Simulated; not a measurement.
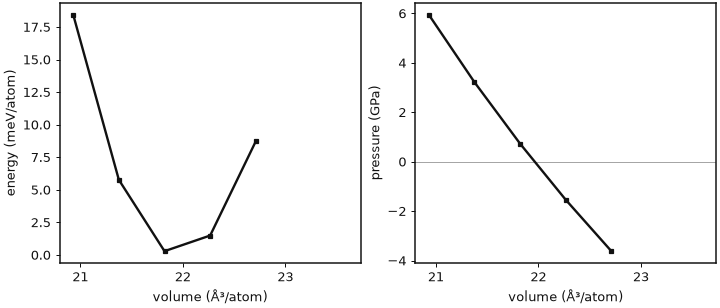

The plot gives the computed energy and pressure against volume for C, space group P6/mmm (No. 191).

Cell as given: a = 2.456 Å, b = 2.456 Å, c = 8.524 Å, α = 90.00°, β = 90.00°, γ = 120.00°; 2 atoms.

Method: plane-wave DFT, no spin polarisation; energies at scaled volumes of the given cell, shape and fractions fixed, counted from the fit's minimum, third-order Birch-Murnaghan fit. Level: LDA.

| setting | value |
| --- | --- |
| k mesh | 12×12×3 |
| occupations | Fermi–Dirac |
| smearing width | 0.05 eV |
| potentials | built-in PAW |
| wave cutoff | 420 eV |
| density cutoff | 1680 eV |

The points at volume 23.16 Å³/atom and 23.60 Å³/atom are left out of the plot. What values does the calculation give there?

| volume (Å³/atom) | energy (meV/atom) | pressure (GPa) |
| --- | --- | --- |
| 23.16 | 21.46 | −5.51 |
| 23.60 | 39.16 | −7.23 |

Note: shape and atomic fractions are frozen while scaling, which makes layered, chain and framework solids too stiff.

The LDA equation of state behind this (2 atoms in its input) took 4.4 s of wall time on 2 threads of AMD EPYC 7R43 (Zen 3). The host was shared, so the time is rough. The program was a development build.
